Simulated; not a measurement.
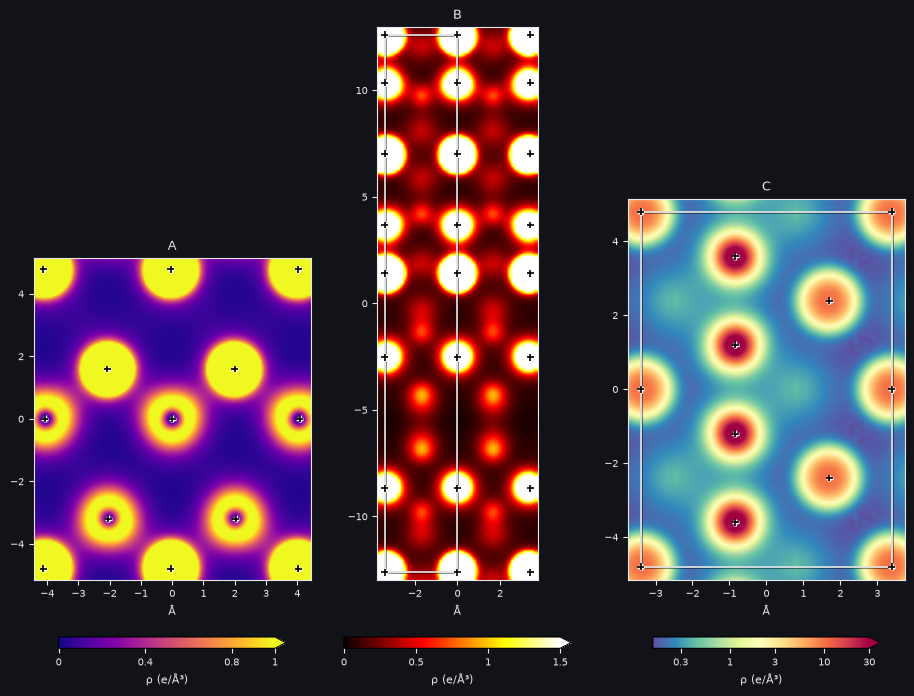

The valence charge density (pseudo) of 3 systems, each on a plane through atoms (crosses mark nuclei in the plane).

Computed with DFT PBE, scalar-relativistic, plane waves, PAW.

System 1: CdS, the (100) plane of the conventional cell. Space group P3₁21; a cell that goes back to a database of computed crystals (as listed there, or changed since), not necessarily the ambient phase.

```
Cd S
1.0
     4.07902    0.00000    0.00000
    -2.03951    3.53253    0.00000
     0.00000    0.00000    9.58461
Cd S
3 3
Cartesian
  0.9472 1.6406 0.0000
  -1.0923 1.8920 6.3898
  2.1846 0.0000 3.1948
  0.9878 1.7109 4.7923
  -1.0517 1.8217 1.5975
  2.1035 0.0000 7.9871
```

System 2: TiCo2, the (011) plane of the conventional cell. Space group Fd-3m; changed on purpose from its base cell (equal strain along all axes, cell held, atoms relaxed: +2.0 %); computed pressure about −9 GPa in this cell; spin-polarised.

```xyz
24
Lattice="6.7905 0.0000 0.0000 0.0000 6.7905 0.0000 0.0000 0.0000 6.7905" Properties=species:S:1:pos:R:3 pbc="T T T"
Ti    0.0000    0.0000    0.0000
Ti    3.3952    3.3952    0.0000
Ti    3.3952    0.0000    3.3952
Ti    0.0000    3.3952    3.3952
Ti    1.6976    1.6976    1.6976
Ti    5.0929    5.0929    1.6976
Ti    5.0929    1.6976    5.0929
Ti    1.6976    5.0929    5.0929
Co    4.2441    0.8488    0.8488
Co    0.8488    4.2441    0.8488
Co    0.8488    0.8488    4.2441
Co    4.2441    4.2441    4.2441
Co    4.2441    2.5464    2.5464
Co    0.8488    5.9417    2.5464
Co    0.8488    2.5464    5.9417
Co    4.2441    5.9417    5.9417
Co    5.9417    2.5464    0.8488
Co    2.5464    5.9417    0.8488
Co    2.5464    2.5464    4.2441
Co    5.9417    5.9417    4.2441
Co    5.9417    0.8488    2.5464
Co    2.5464    4.2441    2.5464
Co    2.5464    0.8488    5.9417
Co    5.9417    4.2441    5.9417
```

System 3: Hf3N4, the (010) plane of the conventional cell. Space group R-3m; a cell that goes back to a database of computed crystals (as listed there, or changed since), not necessarily the ambient phase.

```
Hf N
1.0
     3.40919    0.00000    0.00000
    -1.70459    2.95244    0.00000
     0.00000    0.00000   25.23478
Hf N
9 12
Cartesian
  0.0000 0.0000 5.6019
  1.7046 0.9841 14.0134
  0.0000 1.9683 22.4251
  1.7046 0.9841 2.8096
  0.0000 1.9683 11.2214
  0.0000 0.0000 19.6329
  0.0000 0.0000 0.0000
  1.7046 0.9841 8.4115
  0.0000 1.9683 16.8233
  0.0000 1.9683 7.2815
  0.0000 0.0000 15.6930
  1.7046 0.9841 24.1048
  1.7046 0.9841 5.0740
  0.0000 1.9683 13.4855
  0.0000 0.0000 21.8972
  0.0000 0.0000 3.3376
  1.7046 0.9841 11.7493
  0.0000 1.9683 20.1608
  0.0000 1.9683 1.1300
  0.0000 0.0000 9.5415
  1.7046 0.9841 17.9533
```

### Match each panel to its system.

Panel A is system 1, CdS: the plane holds Cd and S. Cd–S (2.57 Å): ρ is about 0.39 e/Å³ halfway. Panel B is system 3, Hf3N4: the plane holds Hf and N. Hf–N (2.26 Å): ρ at the midpoint is about 0.53 e/Å³. Panel C is system 2, TiCo2: the plane holds Ti and Co. Co–Co (2.40 Å): ρ is about 0.4 e/Å³ halfway.

Wall times: PBE single point (2 runs, 6 to 7 atoms), 31 to 49 s each on 1 to 2 threads; PBE cell relaxation (6 atoms), 94 s on one thread. They ran on Intel Xeon Platinum 8375C (Ice Lake). Launch command of the longest: `dft run input.yaml --threads 1 --pin off --max-ram 2560MiB --backend cpu --events-out ev --progress --plain --runs-dir out`. The times give a sense of scale, and aren't a controlled comparison. The hosts were shared with other jobs. The program was a development build.
